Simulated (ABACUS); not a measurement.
# Energy of Ho along an even scaling of the cell

System: Ho (Im-3m, 1 atom in the cell).
Method: Kohn-Sham DFT of a periodic cell, PBE, PseudoDojo NC SR 0.4.1 PBE standard, lanthanides 3+ (f in core), spin-polarised (ABACUS 3.10.1).

The 7 runs differ only in the geometry, by an even scaling of the cell at fixed fractional positions. The structure derives from a Materials Project entry.

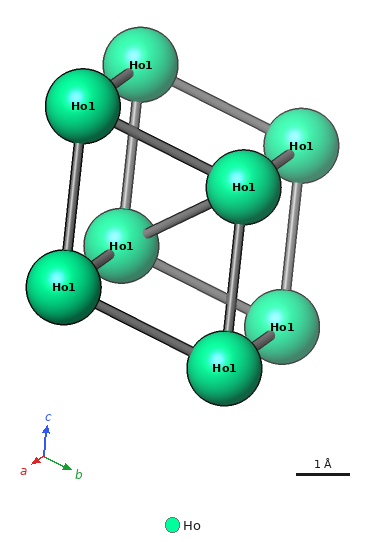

Figure 1. The structure of run 4 (ball-and-stick view of the cell of the calculation, seen slightly off an axis; atoms are numbered from 1 in the order of the input).

## Input file of run 4
```
INPUT_PARAMETERS
suffix              Ho
calculation         scf
basis_type          lcao
pseudo_dir          ./
orbital_dir         ./
symmetry            1
dft_functional      pbe
ecutwfc             100
pseudo_rcut         10
nspin               2
nbands              10
ks_solver           genelpa
smearing_method     fd
smearing_sigma      0.00367493
scf_thr             1e-07
scf_nmax            100
mixing_type         broyden
mixing_beta         0.4
cal_force           1
cal_stress          1
out_mul             1
out_chg             1
out_pot             2
out_elf             1
```

## File STRU of run 4
```
ATOMIC_SPECIES
Ho 164.9303 Ho.upf

NUMERICAL_ORBITAL
Ho_confined-atom_8au_3s2p2d1f.orb

LATTICE_CONSTANT
1.8897261246

LATTICE_VECTORS
-1.9905175072 1.9905175072 1.9905175072
1.9905175072 -1.9905175072 1.9905175072
1.9905175072 1.9905175072 -1.9905175072

ATOMIC_POSITIONS
Direct

Ho
0.0
1
0.0000000000 0.0000000000 0.0000000000 1 1 1 mag 0
```

## File KPT of run 4
```
K_POINTS
0
Gamma
9 9 9 0 0 0
```

Command:
```bash
OMP_NUM_THREADS=1 mpirun -np 4 abacus > log
```

Lattice vectors (Å) and fractional positions of run 4:
```
  -1.990518    1.990518    1.990518
   1.990518   -1.990518    1.990518
   1.990518    1.990518   -1.990518
Ho  0.000000  0.000000  0.000000
```

Run 2 differs from it as follows:
```diff
-out_chg             1
-out_pot             2
-out_elf             1
--1.9905175072 1.9905175072 1.9905175072
-1.9905175072 -1.9905175072 1.9905175072
-1.9905175072 1.9905175072 -1.9905175072
+-1.9636153242 1.9636153242 1.9636153242
+1.9636153242 -1.9636153242 1.9636153242
+1.9636153242 1.9636153242 -1.9636153242
```

## Results, with one run withheld

```csv
run,volume per atom (Å³),"free energy per atom, from the lowest run given (meV)",pressure (GPa)
1,29.654,8.28,2.03
2,30.285,?,?
3,30.916,0.00,0.13
4,31.547,1.13,−0.69
5,32.178,5.33,−1.43
6,32.809,12.33,−2.11
7,33.440,21.86,−2.73
```

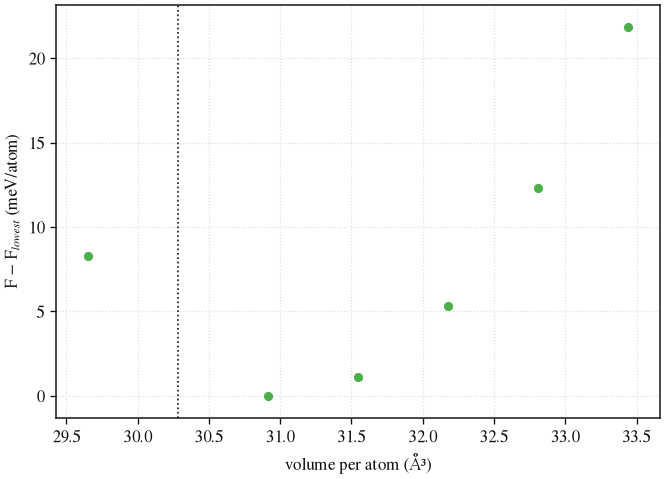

Figure 2. Free energy per atom of the runs given; the dotted line marks run 2.

Fit the runs given and predict run 2.

A cubic polynomial in V^(−2/3) (the Birch–Murnaghan form), fitted to the 6 runs given, misses them by under 0.01 meV per atom. With x = V^(−2/3) − 0.09980 Å⁻², it reads F = 1.9748 − 2672.6 x + 8.8832e+05 x² − 8.3301e+05 x³ (meV per atom). At run 2 it gives 2.27 meV per atom, and the run itself gives 2.27. The slope of the fit gives a pressure −dF/dV of 1.04 GPa there, and the run prints 1.03 GPa. The fit has its minimum at 31.013 Å³ per atom, where V d²F/dV² gives 41.7 GPa: the bulk modulus at this level, since symmetry fixes the shape and the positions.

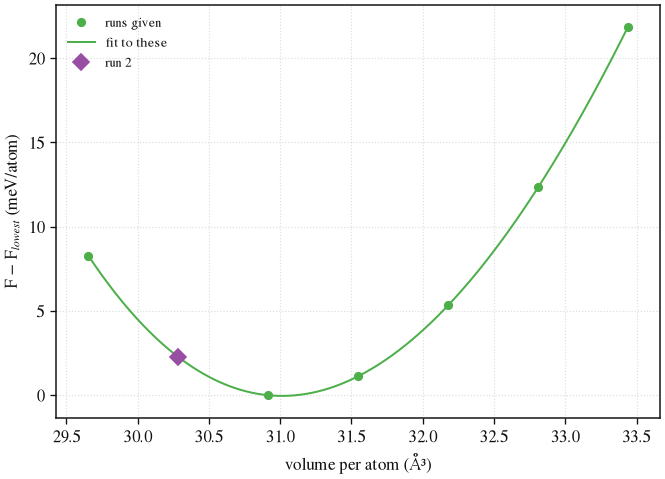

Figure 3. The fit and the withheld run.

## Some lines of the output (run 2)
```
[...]
 E_Fermi        0.7846478468         10.6756816405
 E_Fermi        0.7845949486         10.6749619226
 E_Fermi        0.7845788386         10.6747427357
 E_Fermi        0.7845887183         10.6748771556
 E_Fermi        0.7845765581         10.6747117071
 E_Fermi        0.7845758429         10.6747019763
 E_Fermi        0.7845757328         10.6747004792
 E_Fermi        0.7845756011         10.6746986863
 E_KS(sigma->0) -88.2916909579       -1201.2700830828
 E_Fermi        0.7845755515         10.6746980119
 final etot is -1201.2800084 eV
 EFERMI = 10.674698012 eV
 TOTAL-PRESSURE: 10.346110 KBAR
 !FINAL_ETOT_IS -1201.2800083886666016 eV
```

Notes: Points of doubt noted for this run: f electrons in core; home made orbitals.

Wall times: PBE equation of state (6 runs), 13 to 18 s each; PBE single point, 16 s. They ran on 4 MPI ranks of AMD EPYC 7B13 (Zen 3). Each time covers all that its run computed. The hosts were shared with other jobs, which can slow a run.
